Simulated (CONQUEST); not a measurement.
# TiSi2: single-point calculation

- system: TiSi2 (Cmcm, 12 atoms in the cell)
- method: Kohn-Sham DFT of a periodic cell, PBEsol, PseudoDojo NC PBEsol, no spin polarisation (CONQUEST 1.3)

The structure derives from a Materials Project entry.

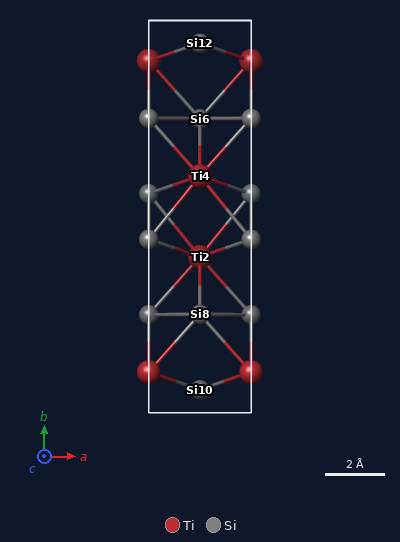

**Figure 1.** The structure as given in the input (ball-and-stick view of the cell of the calculation, set on other vectors, along the c axis; atoms are numbered from 1 in the order of the input). Near neighbours in the crystal (not all of them lie inside the picture): Ti has 10 Si at 2.58 to 2.81 Å; Si has 4 Si at 2.51 Å and 4 Ti at 2.66 to 2.67 Å; Si has 2 Si at 2.38 Å and 6 Ti at 2.58 to 2.81 Å.

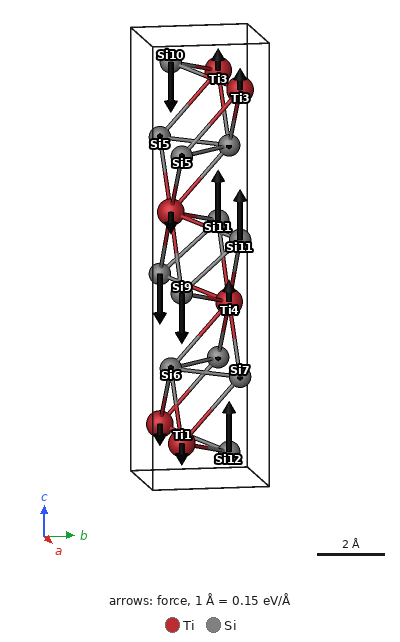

**Figure 2.** Forces on the atoms as black arrows (ball-and-stick view of the cell of the calculation, seen slightly off an axis; atoms are numbered from 1 in the order of the input). The largest act on Si9, Si10, Si11, Si12 (0.23 eV/Å); all 4 Ti atoms (0.10 eV/Å). The geometry is not a stationary point of this energy.

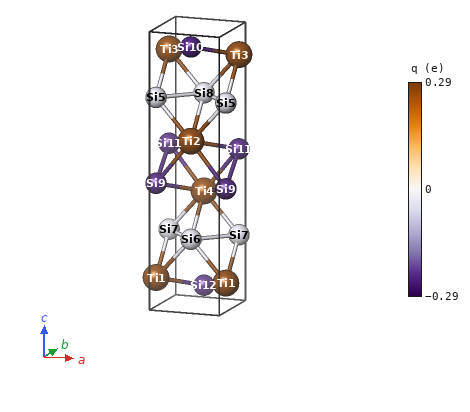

**Figure 3.** Mulliken charges, as the colour of each atom (ball-and-stick view of the cell of the calculation, seen slightly off an axis; atoms are numbered from 1 in the order of the input). By element: Ti +0.28 and Si −0.24 to −0.03 e.

The input and output of the run follow.

**The input**
```
IO.Title TiSi2
IO.Coordinates coords.dat
IO.FractionalAtomicCoords T
IO.Iprint 2
IO.Iprint_init 1
General.NumberOfSpecies 2
General.PseudopotentialType hamann
AtomMove.TypeOfRun static
AtomMove.FullStress T
Grid.GridCutoff 150
DM.SolutionMethod diagon
Diag.MPMesh T
Diag.GammaCentred T
Diag.MPMeshX 8
Diag.MPMeshY 8
Diag.MPMeshZ 2
Diag.kT 0.00183747
minE.SCTolerance 1e-6
SC.MaxIters 100
IO.AtomChargeOutput T
SC.KerkerPreCondition T
SC.KerkerFactor 0.3
SC.LinearMixingFactor 0.3
IO.DumpChargeDensity T
IO.DumpESPot T
%block ChemicalSpeciesLabel
1 47.880 Ti
2 28.090 Si
%endblock
```

Launched with:
```bash
OMP_NUM_THREADS=1 Conquest
```

**The program's output**
```
Simulation cell dimensions:     6.6711 a0 x     6.7372 a0 x    25.5464 a0

      Atomic coordinates (a0)
         Atom         X         Y         Z  Species
            1    0.0000    1.6843    2.6343        1
            2    3.3356    1.6843   15.4075        1
            3    0.0000    5.0529   22.9121        1
            4    3.3356    5.0529   10.1389        1
            5    0.0000    1.6843   19.1678        2
            6    3.3356    1.6843    6.3946        2
            7    0.0000    5.0529    6.3786        2
            8    3.3356    5.0529   19.1517        2
            9    0.0000    1.6843   11.2851        2
           10    3.3356    1.6843   24.0583        2
           11    0.0000    5.0529   14.2613        2
           12    3.3356    5.0529    1.4881        2

         Monkhorst-Pack mesh:   8 x   8 x   2 gamma-centred
        This calculation includes non-local pseudopotentials,
         with a maximum core radius of      8.22691935

    Job title: TiSi2
    Job to be run: static calculation

    Ground state search:
      Support functions represented with PAO basis
      1:1 PAO to SF mapping
      Non-spin-polarised electrons
      Solving for the K matrix using diagonalisation
      Using Fermi-Dirac smearing

    Integration grid size:     40 x   40 x  144

    Integration grid spacing:  0.167 a0 x 0.168 a0 x 0.177 a0

    Number of species:  2
    --------------------------------------------------------
    |   #  mass (au)  Charge (e)  SF Rad (a0)  NSF  Label  |
    --------------------------------------------------------
    |   1     47.880      12.000        8.515   19  Ti     |
    |   2     28.090       4.000        7.274   13  Si     |
    --------------------------------------------------------
          SCF tolerance:                 0.00000100
          SCF iterations:               100

    LibXC version:  6. 2. 2
    Using the GGA functional Perdew, Burke & Ernzerhof SOL
    Using the GGA functional Perdew, Burke & Ernzerhof SOL

           radial cut-off to be used is taken to be max PAO cut-off radius for this species:    8.226919

           greatest ang. mom. for making density from PAOs:  2

           radial cut-off to be used is taken to be max PAO cut-off radius for this species:    7.035999

           greatest ang. mom. for making density from PAOs:  2
    Minimum blocs/proc is     3600. Maximum blocs/proc is     3600
    set_atom_dens: In set_atomic_density, electrons :      80.000000000000
 matrix_size & matrix_size_padH =          180         180

    Screened ion int: energy:    -203.691905454581 Ha

    new_SC_potl: Starting.  Tolerance:  0.10000E-05

    PulayMixSC: Starting Pulay mixing, A_up =  0.300 A_dn =  0.300
    PulayMixSC: Spin non-polarised calculation.
    PulayMixSC: with Kerker preconditioning, q0 =  0.300
          Harris-Foulkes Energy            :      -271.287271135416177 Ha
          GroundState Energy (E-(1/2)TS)   :      -271.287748375138278 Ha
          Free Energy (E-TS)               :      -271.288225614860323 Ha
          DFT Total Energy                 :      -271.248244184417445 Ha
          Total number of electrons        :        79.999999999996845
    PulayMixSC: Pulay iteration     1 residual:              0.14129E-02
          Harris-Foulkes Energy            :      -271.282194067806586 Ha
          GroundState Energy (E-(1/2)TS)   :      -271.282672227589899 Ha
          Free Energy (E-TS)               :      -271.283150387373155 Ha
          DFT Total Energy                 :      -271.251786292198403 Ha
          Total number of electrons        :        80.000049659284642
    PulayMixSC: Pulay iteration     2 residual:              0.11392E-02
          Harris-Foulkes Energy            :      -271.271021002973043 Ha
          GroundState Energy (E-(1/2)TS)   :      -271.271500948425057 Ha
          Free Energy (E-TS)               :      -271.271980893877128 Ha
          DFT Total Energy                 :      -271.259329449606980 Ha
          Total number of electrons        :        80.000200982678678
    PulayMixSC: Pulay iteration     3 residual:              0.41543E-03
          Harris-Foulkes Energy            :      -271.268316858706839 Ha
          GroundState Energy (E-(1/2)TS)   :      -271.268783119532657 Ha
          Free Energy (E-TS)               :      -271.269249380358417 Ha
          DFT Total Energy                 :      -271.266509453335857 Ha
          Total number of electrons        :        80.000183507065302
    PulayMixSC: Pulay iteration     4 residual:              0.19400E-03
          Harris-Foulkes Energy            :      -271.267861858659558 Ha
          GroundState Energy (E-(1/2)TS)   :      -271.268327823600941 Ha
          Free Energy (E-TS)               :      -271.268793788542325 Ha
          DFT Total Energy                 :      -271.267015671795548 Ha
          Total number of electrons        :        80.000160118711150
    PulayMixSC: Pulay iteration     5 residual:              0.11868E-03
          Harris-Foulkes Energy            :      -271.267775570371214 Ha
          GroundState Energy (E-(1/2)TS)   :      -271.268238812901643 Ha
          Free Energy (E-TS)               :      -271.268702055432072 Ha
          DFT Total Energy                 :      -271.267527900683149 Ha
          Total number of electrons        :        80.000156492344729
    PulayMixSC: Pulay iteration     6 residual:              0.50373E-04
          Harris-Foulkes Energy            :      -271.267734347266526 Ha
          GroundState Energy (E-(1/2)TS)   :      -271.268195703490676 Ha
          Free Energy (E-TS)               :      -271.268657059714769 Ha
          DFT Total Energy                 :      -271.267705176410573 Ha
          Total number of electrons        :        80.000163821597127
    PulayMixSC: Pulay iteration     7 residual:              0.17023E-04
          Harris-Foulkes Energy            :      -271.267732175745437 Ha
          GroundState Energy (E-(1/2)TS)   :      -271.268193329500093 Ha
          Free Energy (E-TS)               :      -271.268654483254750 Ha
          DFT Total Energy                 :      -271.267712806052089 Ha
          Total number of electrons        :        80.000164373185058
    PulayMixSC: Pulay iteration     8 residual:              0.14228E-04
          Harris-Foulkes Energy            :      -271.267728536029722 Ha
          GroundState Energy (E-(1/2)TS)   :      -271.268189057953919 Ha
          Free Energy (E-TS)               :      -271.268649579878172 Ha
          DFT Total Energy                 :      -271.267727424022326 Ha
          Total number of electrons        :        80.000164965263920
    PulayMixSC: Pulay iteration     9 residual:              0.42253E-05
          Harris-Foulkes Energy            :      -271.267727850775941 Ha
          GroundState Energy (E-(1/2)TS)   :      -271.268188254152221 Ha
          Free Energy (E-TS)               :      -271.268648657528558 Ha
          DFT Total Energy                 :      -271.267727767708095 Ha
          Total number of electrons        :        80.000164812701371
    PulayMixSC: Pulay iteration    10 residual:              0.12358E-05
          Harris-Foulkes Energy            :      -271.267728059139984 Ha
          GroundState Energy (E-(1/2)TS)   :      -271.268188453786138 Ha
          Free Energy (E-TS)               :      -271.268648848432349 Ha
          DFT Total Energy                 :      -271.267728001972159 Ha
          Total number of electrons        :        80.000164013213720
    PulayMixSC: Pulay iteration    11 residual:              0.10178E-05
          Harris-Foulkes Energy            :      -271.267728040145641 Ha
          GroundState Energy (E-(1/2)TS)   :      -271.268188414243298 Ha
          Free Energy (E-TS)               :      -271.268648788341011 Ha
          DFT Total Energy                 :      -271.267728029551563 Ha
          Total number of electrons        :        80.000162563148876
    PulayMixSC: Pulay iteration    12 residual:              0.34158E-06
    PulayMixSC: Reached SCF tolerance of  0.34158E-06 after     12 iterations
      | Number of electrons      =        80.000163
      |* band energy as 2Tr[K.H] =       -73.126929231127079 Ha
      |  screened ion-ion energy =      -203.691905454581104 Ha
      |  Ha correction           =         0.523942949111014 Ha
      |  XC correction           =         5.027156279293911 Ha
      | GS Energy as E-(1/2)TS   =      -271.268188414243298 Ha
      | Free Energy as E-TS      =      -271.268648788341011 Ha
      |* Harris-Foulkes energy   =      -271.267728040145641 Ha
      |* DFT total energy        =      -271.267728029551563 Ha
      |  estimated accuracy      =        -0.000000010594079 Ha

    force: Forces on atoms (Ha/a0)
    force:  Atom   X              Y              Z
    force:     1  -0.0000000000   0.0000000000  -0.0019854219
    force:     2  -0.0000000000   0.0000000000  -0.0019854219
    force:     3  -0.0000000000   0.0000000000   0.0019854219
    force:     4  -0.0000000000   0.0000000000   0.0019854219
    force:     5   0.0000000000  -0.0000000000   0.0003743517
    force:     6   0.0000000000  -0.0000000000   0.0003743517
    force:     7   0.0000000000   0.0000000000  -0.0003743517
    force:     8   0.0000000000   0.0000000000  -0.0003743517
    force:     9   0.0000000000  -0.0000000000  -0.0045488281
    force:    10  -0.0000000000  -0.0000000000  -0.0045488281
    force:    11   0.0000000000  -0.0000000000   0.0045488281
    force:    12  -0.0000000000   0.0000000000   0.0045488281

    force: Maximum force :        0.00454883(Ha/a0) on atom        12 in z direction
    force: Force Residual:        0.00287367 Ha/a0
    force: Total stress:         -0.24927469     0.00000000     0.00000000 GPa
                             0.00000000    -0.96270695     0.00000000
                             0.00000000    -0.00000000    -0.22958590
    force: Average pressure:      0.48052251 GPa

    force: Finished force
    get_E_and_F: Change in energy during last step of electronic optimisation:  0.18994E-07

    BIBLIOGRAPHY: Please consider citing the following references in the conquest.bib file

    CONQUEST:         Bowler2002pt, Miyazaki2004, Nakata2020
    Basis:            Bowler2019
    DM:               Bowler:2006xr
    Pseudopotentials: Hamann2013, Bowler2019
    XC references from LibXC:
```

**Key numbers**

```tsv
quantity	value
outcome	converged
space group (tolerance 0.01 Å)	Cmcm (63)
electrons treated	80
free energy	−7381.5960 eV
Fermi energy	−6.372 eV
gap on the k-point mesh	none (metallic)
pressure	0.48 GPa
largest force (length of the vector)	0.234 eV/Å
hardware	1 thread of Intel Xeon (Granite Rapids), 32 GiB of memory available, shared host
wall time	5.3 min
peak memory	2.8 GiB
```
